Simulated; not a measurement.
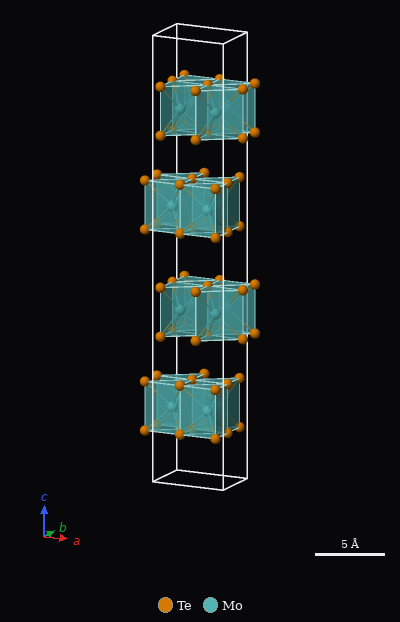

Fig. 1: The structure (polyhedral view of the 2 × 2 repeat of the cell, with the vacuum cut short, seen slightly off an axis; polyhedra are completed across the faces of the cell).

**Run report: MoTe₂, field-gradient calculation (part 1 of 2)**

- system: MoTe₂ (12 atoms in the cell)
- method: DFT, PBE, plane-wave PAW, default files, scalar-relativistic, frozen cores, no spin polarisation

The structure derives from a Materials Project entry.

### Log
```
Mo, Te: output.efg is read without spin–orbit coupling, which moves field gradients at and beside such atoms by some per cent and up to a factor of two; PAW files take it under magnetization.noncollinear and magnetization.spin_orbit
Engine: dft, x86_64-unknown-linux-gnu
Pseudopotentials: kind: paw
Pseudopotential: Te, paw, valence charge 16, recommended cutoff 420 eV (normal), Te.paw
Pseudopotential: Mo, paw, valence charge 14, recommended cutoff 420 eV (normal), Mo.paw
Functional definition: PBE
  parameter kappa = 0.804
  parameter beta = 0.06672455060314922
  exchange = pbe_x(kappa = kappa, mu = beta*pi^2/3)
  correlation = pbe_c(beta = beta)
Crystal: 12 atoms, lattice volume = 428.277 Å³
Basis set: ecut = 420 eV, 8237 PW (Γ), exchange–correlation on 48×48×540 points (8 copies of the dense FFT grid, shifted against one another)
Bands: 111, of which v1, the nominal top of the filled ones, is band 92 counted from 1 (91 counted from 0)
Symmetry: 12 space group operations
Space group: P-3m1 (ITA 164), of the structure as read, at distance tolerance 7.5e-5 Å
k-points: 14 of 100
Non-local potential: Te, projectors of the file, l = 0: 2, l = 1: 2, l = 2: 2, l = 3: 2
Non-local potential: Mo, projectors of the file, l = 0: 3, l = 1: 2, l = 2: 2, l = 3: 1
PAW form: soft (Blöchl's): semilocal exchange-correlation on the pseudo side does not see the compensation charge
PAW one-centre angular grid: Te, 590 points (default); XC on 64 Gauss nodes
PAW one-centre angular grid: Mo, 590 points (default); XC on 64 Gauss nodes
Initial density: superposition of atomic densities (neutral atoms: chi_scale 0, normalization atom), corrected by the library's trained network
Initial wavefunctions: pseudopotential atomic-orbital guess
Functional: x = pbe(κ = 0.804, μ = 0.2195149727645171), c = pbe(β = 0.06672455060314922)
SCF iter   1: F=—  HF=-75666.918322 eV  |F-HF|=—  |Δ(HF+E_count)|=         —  Δρ=3.82e-3  dr2=9.83e-2  ethr=1.77e-3  ⟨swp⟩=7.6  Hψ=6070  notcnv=0  defer=7
preconditioner: auto → Resta (q_TF=auto, 2.370 Å⁻¹)  ε∞=5.6  [insulator: Δε(μ)=0.996 eV  Ē_g=7.111 eV  σ=0.050 eV  W_gap=1.00  n_scr=118 (ndim 8)  ℏωp=15.2 eV  f_vac=0.274  D(μ)=0.00/eV (n_scr^D=0)  ε∞_Penn≈5.6  vacuum switching on, ρ_ref=3.7e-3 e/Å³]
SCF iter   2: F=—  HF=-75666.925204 eV  |F-HF|=—  |Δ(HF+E_count)|=   6.88e-3  Δρ=2.19e-3  dr2=1.77e-2  ethr=5.34e-5  ⟨swp⟩=2.2  Hψ=2485  notcnv=0  defer=65
SCF iter   3: F=—  HF=-75666.929632 eV  |F-HF|=—  |Δ(HF+E_count)|=   4.43e-3  Δρ=1.29e-3  dr2=4.02e-3  ethr=9.61e-6  ⟨swp⟩=2.0  Hψ=1732  notcnv=0  defer=65
SCF iter   4: F=—  HF=-75666.932449 eV  |F-HF|=—  |Δ(HF+E_count)|=   2.82e-3  Δρ=7.03e-4  dr2=3.92e-3  ethr=2.18e-6  ⟨swp⟩=2.0  Hψ=1893  notcnv=0  defer=65
SCF iter   5: F=—  HF=-75666.932695 eV  |F-HF|=—  |Δ(HF+E_count)|=   2.46e-4  Δρ=1.40e-4  dr2=1.39e-4  ethr=2.13e-6  ⟨swp⟩=2.0  Hψ=1635  notcnv=0  defer=65
SCF iter   6: F=—  HF=-75666.932756 eV  |F-HF|=—  |Δ(HF+E_count)|=   6.09e-5  Δρ=4.53e-5  dr2=1.98e-5  ethr=7.54e-8  ⟨swp⟩=2.0  Hψ=1929  notcnv=0  defer=65
SCF iter   7: F=—  HF=-75666.932863 eV  |F-HF|=—  |Δ(HF+E_count)|=   1.07e-4  Δρ=3.11e-5  dr2=1.31e-5  ethr=1.07e-8  ⟨swp⟩=2.0  Hψ=2004  notcnv=0  defer=67
SCF iter   8: F=—  HF=-75666.932862 eV  |F-HF|=—  |Δ(HF+E_count)|=   8.40e-7  Δρ=9.87e-6  dr2=9.47e-7  ethr=7.13e-9  ⟨swp⟩=2.0  Hψ=1851  notcnv=0  defer=67
SCF iter   9: F=—  HF=-75666.932862 eV  |F-HF|=—  |Δ(HF+E_count)|=   4.53e-7  Δρ=5.25e-6  dr2=5.84e-7  ethr=5.15e-10  ⟨swp⟩=2.1  Hψ=1913  notcnv=0  defer=67
SCF iter  10: F=-75666.932862 eV  HF=-75666.932862 eV  |F-HF|=4.63e-9  |Δ(HF+E_count)|=   8.72e-9  Δρ=2.23e-6  dr2=4.28e-8  ethr=5.43e-11  ⟨swp⟩=17.1  Hψ=11767  notcnv=0
SCF 1 converged in 10 iterations: F = -75666.932862 eV  dr2 = 4.28e-8
  greatest PAW one-centre occupation: 0.998 electrons in one spin orbital (limit 2), on the Mo atom at site 10 (counted from 0), in its partial waves of l = 0
```

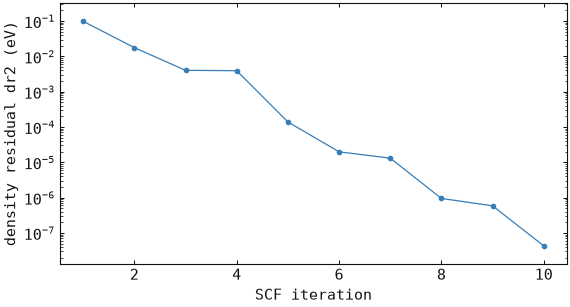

Fig. 2: Convergence of the self-consistent field: density residual dr2 against the SCF iteration. The residual falls at every step.

```
WARN: The output density's exchange-correlation potential varies sharply where the density is thin. Do not read a vacuum level from v_tot or v_xc, or from such a field of the output density. On a cell that repeats whose density bears no net charge and no dipole along the vacuum's axis use v_es (v_loc + v_h of the components); under efield.dipole_correction with no amplitude use v_es + v_field, which holds any external_charges[].barrier, or the levels of the report's work_function block, which leave it out; under a non-zero efield.amplitude the vacuum is tilted and has no level; on a cell that repeats and bears such a dipole with no correction it is tilted too, and efield.dipole_correction with no amplitude gives each side of its ramp a level where efield: is served; in a cell that repeats whose density bears a net charge (total_charge, or a fill off its count) it is curved and has none; of a slab under crystal.periodic whose density bears no net charge use v_es, which has a level on each side, short of where the two are joined; of another it falls or rises all the way out and has none; of a slab beside external_charges read slab_vacuum_level instead, which it has where they leave it neutral. The grid or the basis barely resolves most such structure, and the values can differ between equally converged runs; as a rule a tighter scf.convergence.dr2_threshold does not remove it. Where the density itself ripples (under the LDA too) a higher basis.ecutwfc lessens it. The files hold the spikes' plane waves up to the density's cutoff. Files: v_tot_of_output_density and the like, and their columns of v_z.tsv (output.write_potential); v_xc_of_output_density and the like, and their columns of v_comp_z.tsv (output.write_potential_components). Measured: with its Gaussian average of σ = 0.25 Å subtracted twice, the exchange-correlation potential is over 0.1 eV at 1234 of the grid points where the equally averaged density (valence and model cores) is under 1e-3 e/Å³, and 1.11 eV at the most among them, at an averaged density of 9.3e-8 e/Å³. See output.write_potential in the manual, Limitations
SCF converged after 10 iterations
Free energy (F): -75666.932862 eV
Harris-Foulkes:  -75666.932862 eV  (|F-HF|=4.63e-9)
Internal energy: -75666.932854 eV  (E = F + TS)
E sigma→0 (E₀):  -75666.932858 eV
Entropy (-TS):   -0.000009 eV (-0.001 meV/atom)
Fermi energy:    7.653744 eV
--- Per-component energies (eV) ---
  E_band       = -3233.464848
  E_kinetic    = 3213.277545
  E_local      = -137485.246655  (includes V_loc(G=0)·N_el)
  E_nonlocal   = -1905.446106
  E_hartree    = 69157.601740
  E_xc         = -1729.039655
  E_vxc        = -1750.377262  (∫ρ·V_xc dr)
  E_paw        = -50107.799602  (= ΣΔE_a)
  E_vpaw       = -3620.824007  (= ΣTr[D̂ρ^β])
  E_aug_tail   = -0.001316  (compensation charges beyond the density's cutoff)
  E_ewald      = 43189.721196
  E_smearing   = -0.000009  (= −TS)
  E_closure    = 0.000000  (closes the sum)
  Σ components = -75666.932862   (vs F -75666.932862, Δ=0.00e0)
--- Forces (eV/Å), atoms counted from 1 ---
  atom   1  Te    -0.00000000     0.00000000    -0.18775780
  atom   2  Te    -0.00000000     0.00000000    -0.18052469
  atom   3  Te    -0.00000000    -0.00000000    -0.21669616
  atom   4  Te    -0.00000000    -0.00000000    -0.17946477
  atom   5  Te     0.00000000    -0.00000000     0.18052469
  atom   6  Te     0.00000000    -0.00000000     0.18775780
  atom   7  Te     0.00000000     0.00000000     0.17946477
  atom   8  Te     0.00000000     0.00000000     0.21669616
  atom   9  Mo     0.00000000     0.00000000     0.01159681
  atom  10  Mo     0.00000000     0.00000000    -0.00801392
  atom  11  Mo     0.00000000    -0.00000000     0.00801392
  atom  12  Mo     0.00000000    -0.00000000    -0.01159681
  max |Σ_I F_I| component: 2.78e-17 eV/Å
--- Stress (GPa, compression-positive) ---
        0.291162       0.000000       0.000000
        0.000000       0.291162       0.000000
        0.000000       0.000000       1.227306
  P = ⅓ Tr σ = 0.6032 GPa (6.032 kbar)
--- PAW observables at the nuclei: V_zz in 10²¹ V/m², potentials from the cell's mean, atoms counted from 1 ---
  atom   1  Te V_zz =   -18.685846   η = 0.0000   by run symmetry: allowed
            electrostatic potential = -8645.986558 V   contact ρ = none
  atom   2  Te V_zz =   -18.627991   η = 0.0000   by run symmetry: allowed
            electrostatic potential = -8645.990318 V   contact ρ = none
  atom   3  Te V_zz =   -19.981980   η = 0.0000   by run symmetry: allowed
            electrostatic potential = -8645.999479 V   contact ρ = none
  atom   4  Te V_zz =   -18.665724   η = 0.0000   by run symmetry: allowed
            electrostatic potential = -8645.986608 V   contact ρ = none
  atom   5  Te V_zz =   -18.627991   η = 0.0000   by run symmetry: allowed
            electrostatic potential = -8645.990318 V   contact ρ = none
  atom   6  Te V_zz =   -18.685846   η = 0.0000   by run symmetry: allowed
            electrostatic potential = -8645.986558 V   contact ρ = none
  atom   7  Te V_zz =   -18.665724   η = 0.0000   by run symmetry: allowed
            electrostatic potential = -8645.986608 V   contact ρ = none
  atom   8  Te V_zz =   -19.981980   η = 0.0000   by run symmetry: allowed
            electrostatic potential = -8645.999479 V   contact ρ = none
  atom   9  Mo V_zz =    -7.443162   η = 0.0000   by run symmetry: allowed   C_q = +3.9594 MHz
            electrostatic potential = -6348.345344 V   contact ρ = none
  atom  10  Mo V_zz =    -7.436905   η = 0.0000   by run symmetry: allowed   C_q = +3.9561 MHz
            electrostatic potential = -6348.342157 V   contact ρ = none
  atom  11  Mo V_zz =    -7.436905   η = 0.0000   by run symmetry: allowed   C_q = +3.9561 MHz
            electrostatic potential = -6348.342157 V   contact ρ = none
  atom  12  Mo V_zz =    -7.443162   η = 0.0000   by run symmetry: allowed   C_q = +3.9594 MHz
            electrostatic potential = -6348.345344 V   contact ρ = none
--- Band table (eV; the first three rows and the last of 14) ---
  k-point 0: bands = ["-53.5464", "-53.5464", "-53.5430", "-53.5430", "-29.3772", "-29.3772", "-29.3771", "-29.3771", "-29.3703", "-29.3703", "-29.3703", "-29.3703", "-29.3657", "-29.3657", "-29.3656", "-29.3656", "-29.3569", "-29.3569", "-29.3569", "-29.3569", "-29.3106", "-29.3106", "-29.3104", "-29.3104", "-29.3032", "-29.3032", "-29.3032", "-29.3032", "-29.2996", "-29.2996", "-29.2994", "-29.2994", "-29.2880", "-29.2880", "-29.2880", "-29.2880", "-29.2872", "-29.2869", "-29.2798", "-29.2798", "-29.2776", "-29.2773", "-29.2644", "-29.2644", "-27.6866", "-27.6866", "-27.6833", "-27.6833", "-27.5704", "-27.5704", "-27.5704", "-27.5704", "-27.5668", "-27.5668", "-27.5668", "-27.5668", "-5.4859", "-5.4460", "-5.3957", "-5.3564", "-4.5541", "-4.4813", "-4.4017", "-4.3454", "1.8393", "2.0301", "2.2877", "2.5137", "4.7759", "5.1840", "5.4301", "5.4301", "5.4328", "5.4328", "5.4356", "5.4356", "5.4366", "5.4366", "5.7007", "6.2131", "6.2131", "6.2186", "6.2186", "6.2239", "6.2242", "6.2242", "6.2272", "6.2272", "6.5372", "6.9033", "7.0830", "7.1699", "10.1340", "10.1340", "10.1516", "10.1516", "10.1742", "10.1742", "10.1898", "10.1898", "10.4029", "10.4029", "10.4418", "10.4418", "10.4802", "10.4802", "10.5045", "10.5045", "11.3943", "11.6056", "12.6387"]
```

Time and hardware: the run behind this (12 atoms in its input) took 35 s of wall time on one thread of AMD EPYC 9R14 (Zen 4), with a peak memory of 1 GiB. Command: `dft run input.yaml --threads 1 --pin off --max-ram 3072MiB --backend cpu --events-out ev --progress --plain --runs-dir out`. The host was shared, and the program was a development build.
